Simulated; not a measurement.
# ReMo12S26 (cell with a defect): what the fields show

Input file:

```
crystal:
  lattice:
    - [-1.5925883304, -6.4363691089, -7.4383322291]
    - [-4.7777649912, 4.5974065063, -7.4383322291]
    - [6.3703533216, 1.8389626025, -7.4383322291]
  atoms:
    - { symbol: Re, position: [0.9232962018, 0.7694500479, 0.3079115864], spin: 3.0 }
    - { symbol: Mo, position: [0.8446990925, 0.5392803025, 0.6166813974] }
    - { symbol: Mo, position: [0.6931264564, 0.0782198589, 0.2293144771] }
    - { symbol: Mo, position: [0.6153431372, 0.8452174969, 0.5401130319] }
    - { symbol: Mo, position: [0.461503865, 0.3846220217, 0.1545436528] }
    - { symbol: Mo, position: [0.2320660128, 0.6908529387, 0.077741841] }
    - { symbol: Mo, position: [0.7699282681, 0.3076577112, 0.9230835601] }
    - { symbol: Mo, position: [0.5384681755, 0.6160821143, 0.8461192497] }
    - { symbol: Mo, position: [0.3847429366, 0.1540199951, 0.4619047742] }
    - { symbol: Mo, position: [0.3078661489, 0.9234432357, 0.7693583212] }
    - { symbol: Mo, position: [0.1554976473, 0.4614969834, 0.3836790353] }
    - { symbol: Mo, position: [-0.0009363493, 0.0016514934, -4.14782e-05] }
    - { symbol: Mo, position: [0.0772893896, 0.2308967828, 0.6924815335] }
    - { symbol: S, position: [0.5201571363, 0.3663109824, 0.9047725209] }
    - { symbol: S, position: [0.4434741842, 0.1349912205, 0.2124575261] }
    - { symbol: S, position: [0.2888373743, 0.6739959877, 0.8280895688] }
    - { symbol: S, position: [0.212594813, 0.4422094887, 0.1350235357] }
    - { symbol: S, position: [0.0583852279, 0.9814546581, 0.751038444] }
    - { symbol: S, position: [0.8278421415, 0.2896280304, 0.6734527589] }
    - { symbol: S, position: [0.3664230594, 0.904539074, 0.5199161965] }
    - { symbol: S, position: [0.1353008119, 0.2125769055, 0.4430006125] }
    - { symbol: S, position: [0.9810454006, 0.750962928, 0.0610549787] }
    - { symbol: S, position: [0.9048090819, 0.5225934402, 0.3656607852] }
    - { symbol: S, position: [0.750408151, 0.0587486592, 0.9806710271] }
    - { symbol: S, position: [0.5960556425, 0.5965619972, 0.5972101976] }
    - { symbol: S, position: [0.6764395941, 0.8271992468, 0.2894244665] }
    - { symbol: S, position: [0.6597834926, 0.5059373387, 0.0443988772] }
    - { symbol: S, position: [0.5833093952, 0.2748197763, 0.3522845871] }
    - { symbol: S, position: [0.4286659302, 0.8138230486, 0.9679247798] }
    - { symbol: S, position: [0.3531512719, 0.582773089, 0.2755791343] }
    - { symbol: S, position: [0.1982448349, 0.1213025972, 0.8908968205] }
    - { symbol: S, position: [0.9676692025, 0.4294632413, 0.8132813148] }
    - { symbol: S, position: [0.5062814359, 0.0443986811, 0.6597641357] }
    - { symbol: S, position: [0.275148751, 0.3524352821, 0.5828602196] }
    - { symbol: S, position: [0.1194428022, 0.8893589613, 0.1994535596] }
    - { symbol: S, position: [0.0432051151, 0.6609920212, 0.5040581868] }
    - { symbol: S, position: [0.8909637497, 0.1993051181, 0.1212346275] }
    - { symbol: S, position: [0.7366192429, 0.7371175958, 0.7377666565] }
    - { symbol: S, position: [0.814838175, 0.9655966483, 0.4278204997] }
  host:
    lattice:
      - [1.5925883304, 0.9194813013, 7.4383322291]
      - [-1.5925883304, 0.9194813013, 7.4383322291]
      - [0.0, -1.8389626025, 7.4383322291]
    atoms:
      - { symbol: Mo, position: [0.9997777681, 0.9997777681, 0.9997777681] }
      - { symbol: S, position: [0.4031330807, 0.4031330807, 0.4031330807] }
      - { symbol: S, position: [0.2630901512, 0.2630901512, 0.2630901512] }
basis:
  ecutwfc: 420
  xc_grid: 2
kpoints:
  mp_grid: { grid: [2, 2, 2], shift: [0.5, 0.5, 0.5] }
hamiltonian:
  xc: pbe
scf:
  occupations: { method: gaussian, width: 0.01 }
output:
  forces: true
  stress: false
  eigenvalues: true
  populations: true
  charged_corrections: { defect_position: [0.92329915, 0.769453, 0.30791454] }
  write_density: true
  write_potential: true
  elf: true
  volumetric_format: npy
magnetization:
  spin_polarized: true
relax:
  adjacent_minimum: "off"
  f_tol: 0.025
  max_steps: 45
```

Command:

```sh
dft run input.yaml --threads 4 --pin off --max-ram 10240MiB --backend cpu --events-out ev --progress --plain --runs-dir out
```

Spin-polarised.

The calculation used DFT PBE, scalar-relativistic, plane waves, PAW.

The density is the valence pseudo-density of a PAW calculation; it isn't the true density close to the nuclei.

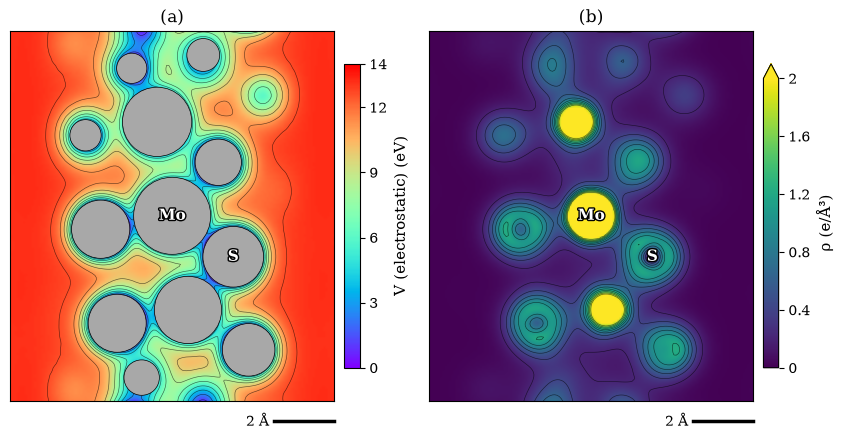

Figure 1. (a) electrostatic potential (local pseudopotential plus Hartree) felt by an electron; (b) valence electron density on the (101) plane of the calculation cell. Grey discs cover the atomic cores in the potential map.

Q: Describe what can be read from this map.

A: The plane passes through Mo and S nuclei. Atoms just off the plane (Re, 0.6 Å away, Mo, 0.6 Å away and S, 0.3 Å away) can leave unmarked features too. Mo–S (2.42 Å): the density is about 0.59 e/Å³ at the midpoint. Between the atoms the lowest density in this plane is 0.003 e/Å³. Outside the cores the potential energy rises away from the atoms and is highest about 2.3 Å from the nearest atoms; its zero is arbitrary.

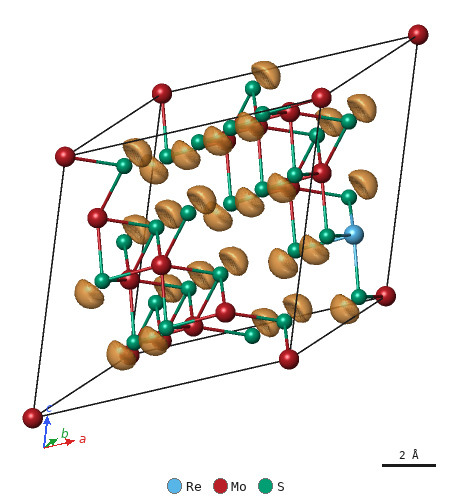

Figure 2. Isosurface of the ELF at 0.9 (orange), seen slightly off an axis. Core shells and regions of very low density are left out. Sticks mark near contacts.

Q: Describe the localisation domains.

A: At this value the surface marks out 26 lobes on S, pointing away from the bonds (lone pairs), counted in one cell of 39 atoms. Any copies at cell faces, edges or corners count once. Profiles from the grid: Re–S (2.39 Å): the ELF peaks at about 0.85 in the valence shell of S, 0.8 Å from its nucleus, and is about 0.50 at the midpoint. Mo–S (2.41 Å): the ELF peaks at about 0.85 in the valence shell of S, 0.8 Å from its nucleus, and is about 0.45 at the midpoint.

Q: Metal or insulator at this level of theory?

A: It has no gap at the Fermi level in this calculation.

Run time: the PBE relaxation behind this (39 atoms in its input) took 5.9 min on 4 threads of AMD EPYC (Zen 3), with a peak memory of 3.5 GiB. The machine was shared, and the program was a development build.
